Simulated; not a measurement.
NbRu: several calculations on one system

### Vibrations

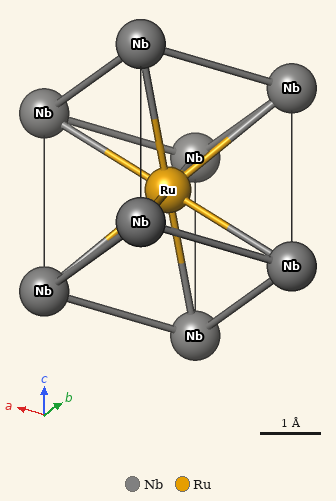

Normal modes of a crystal of NbRu, space group P4/mmm (No. 123), at the zone centre. Style: ball-and-stick. Shown: the cell of the calculation, from a free direction.

Level of theory: DFT LDA, scalar-relativistic, plane waves, PAW.

Input
```yaml
crystal:
  lattice:
    - [3.007257525, 0.0, 0.0]
    - [0.0, 3.007257525, 0.0]
    - [0.0, 0.0, 3.362553485]
  atoms:
    - { symbol: Nb, position: [0.0, 0.0, 0.0] }
    - { symbol: Ru, position: [0.5, 0.5, 0.5] }
basis:
  ecutwfc: 420
kpoints:
  mp_grid: { grid: [14, 14, 12] }
hamiltonian:
  xc: lda
scf:
  occupations: { method: fermi_dirac, width: 0.15 }
output:
  eigenvalues: true
phonons:
  method: dfpt
  eigenvectors: true
```

Run as
```bash
dft run input.yaml --threads 1 --pin off --max-ram 3072MiB --backend cpu --events-out ev --progress --plain --runs-dir out
```

The frequencies depend somewhat on the k-mesh and the smearing.

Question: List the optical modes.

Answer: The calculation's cell holds 2 atoms, so there are 3 optical modes, in 2 levels. The optical modes span A₂u + E_u. No level is unstable.

```tsv
level	symmetry	frequency (cm⁻¹)	activity
1	A₂u	146	infrared-active
2	E_u	159	infrared-active
```

In this calculation the crystal has no gap, so free carriers would screen its infrared response.

The modes drawn as arrows (one member of each degenerate set):

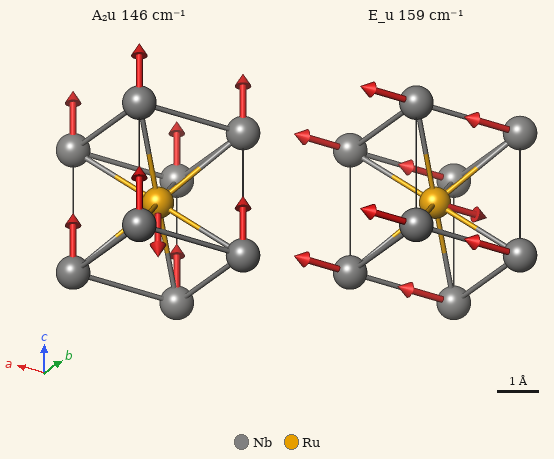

### Softest mode

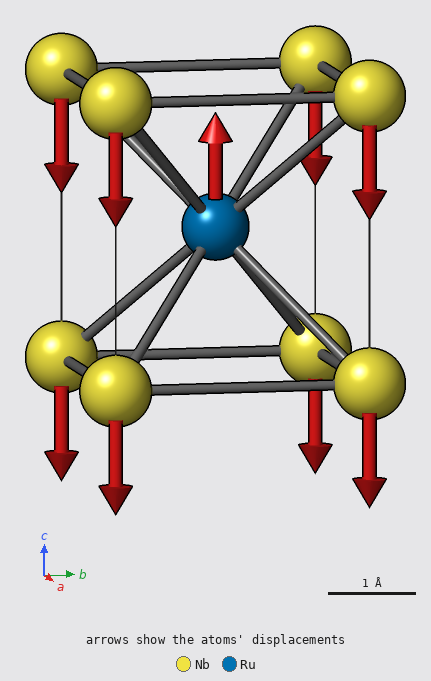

The lowest optical mode of crystalline NbRu at 0.98 times its rest volume, space group P4/mmm (No. 123), at the zone centre. The red arrows give the relative displacements of the atoms. A ball-and-stick model of the cell of the calculation, seen slightly off an axis.

Level of theory: DFT LDA, scalar-relativistic, plane waves, PAW.

The input:
```yaml
crystal:
  lattice:
    - [2.9864235087, 0.0, 0.0]
    - [0.0, 2.9864235087, 0.0]
    - [0.0, 0.0, 3.3414404523]
  atoms:
    - { symbol: Nb, position: [0.0, 0.0, 0.0] }
    - { symbol: Ru, position: [0.5, 0.5, 0.5] }
basis:
  ecutwfc: 420
kpoints:
  mp_grid: { grid: [14, 14, 12] }
hamiltonian:
  xc: lda
scf:
  occupations: { method: fermi_dirac, width: 0.15 }
output:
  eigenvalues: true
phonons:
  method: dfpt
  eigenvectors: true
```

Launched with:
```bash
dft run input.yaml --threads 1 --pin off --max-ram 3072MiB --backend cpu --events-out ev --progress --plain --runs-dir out
```

The frequencies depend somewhat on the k-mesh and the smearing.

Is this crystal at a minimum with respect to the drawn distortion?

Answer. Yes: this softest mode has a real frequency, and so have all others here. That speaks for this wave vector alone: the rest of the zone isn't judged here. This is the A₂u mode at 158 cm⁻¹, the lowest optical level, infrared-active by symmetry. The Nb sublattice moves against the Ru sublattice, along c; the kinetic energy is shared as Nb 52 %, Ru 48 %. In this calculation the crystal has no gap, so free carriers would screen its infrared response.

### Softest mode

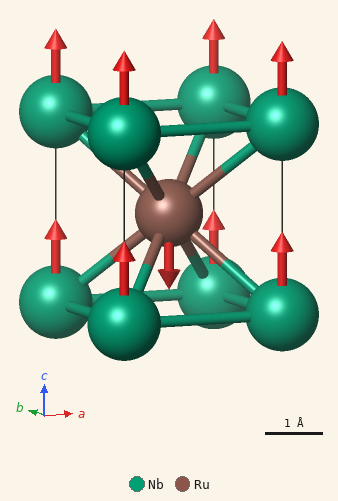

The lowest optical mode of crystalline NbRu at 1.02 times its rest volume, space group P4/mmm (No. 123), at the zone centre. The red arrows are the displacements of the atoms (eigenvector over the root of the mass), of arbitrary overall length and sign. The picture is a ball-and-stick view of the cell of the calculation, seen slightly off an axis.

Method: DFT LDA, scalar-relativistic, plane waves, PAW. (plane-wave cutoff 420 eV; k-point mesh 14 × 14 × 12; occupations fermi dirac; smearing width 0.15 eV; no spin polarisation)

The frequencies depend somewhat on the k-mesh and the smearing.

> Is the structure stable against all modes at this point?

Yes: this softest mode has a real frequency, and so have all others here. That speaks for this wave vector alone: the rest of the zone isn't judged here. This is the A₂u mode at 134 cm⁻¹, the lowest optical level, infrared-active by symmetry. The Nb sublattice moves against the Ru sublattice, along c; the kinetic energy is shared as Nb 52 %, Ru 48 %. In this calculation the crystal has no gap, so free carriers would screen its infrared response.

Cost: 3 timed runs behind this (LDA phonon) needed 96 s to 1.9 min of wall time each, on one thread of Arm Neoverse V1 or Arm Neoverse V2. The hosts were shared, so the times are rough. The program was a development build.
